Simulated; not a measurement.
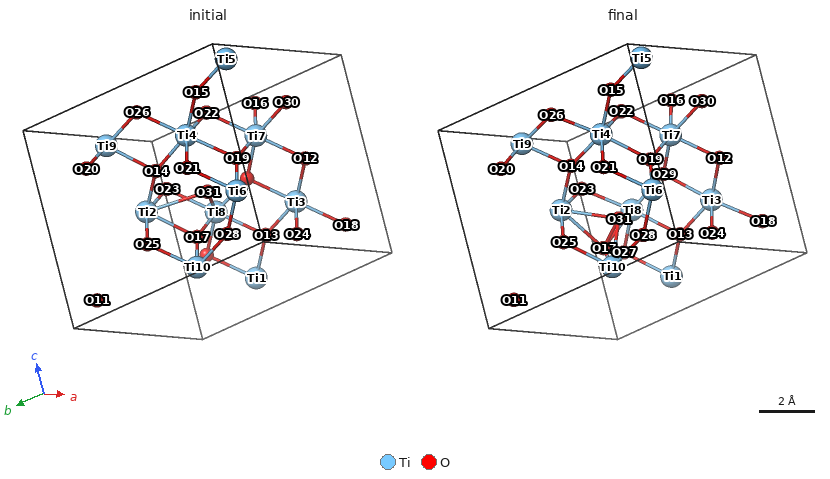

The structure of a defect cell of composition Ti$_{10}$O$_{21}$ before (left) and after (right) a relaxation, at one scale.

Style: ball-and-stick. Shown: the cell of the calculation (origin shifted), from a free direction.

Atoms near the defect were shaken at random by about 0.05 Å in each direction, so part of the fall in energy undoes that.

Method: DFT PBE, scalar-relativistic, plane waves, PAW. Settings: plane-wave cutoff 420 eV; k-point mesh 2 × 2 × 2; occupations gaussian; smearing width 0.02 eV; mesh shifted by (0.5, 0.5, 0.5); no spin polarisation; atoms relaxed in a fixed cell; force threshold 0.03 eV/Å; at most 40 steps.

> Summarise the run.

The energy falls by 4.144 eV per cell of the calculation in 9 geometry steps. The largest force component goes from 3.8 to 0.0094 eV/Å. The largest move is that of O31, 1.06 Å along [0 1 −2]. Largest moves by element: O 1.06 Å, Ti 0.09 Å. The cell doesn't change. Near-neighbour distances that change, for instance: Ti10–O31 2.883 → 2.149 Å, O17–O31 1.877 → 1.455 Å, Ti8–O31 2.532 → 2.135 Å, Ti2–O31 2.440 → 2.149 Å. New bonds form, among them: Ti10–O31 (2.88 → 2.15 Å). Among the angles between lasting bonds that change: Ti8–O17–Ti10 158.6° → 133.2°, O17–Ti10–O28 93.7° → 115.8°, Ti2–O31–Ti8 76.5° → 94.7°.

Limits of the set-up: the periodic images lie only 7.7 Å apart, so the values are limited by the cell's size.

Time and hardware: the PBE relaxation behind this (31 atoms in its input) needed 77 s of wall time on 8 threads of Arm Neoverse V2, with a peak memory of 1.3 GiB. Command: `dft run input.yaml --threads 8 --pin off --max-ram 16384MiB --backend cpu --events-out ev --progress --plain --runs-dir out`. The host was shared, and the program was a development build.
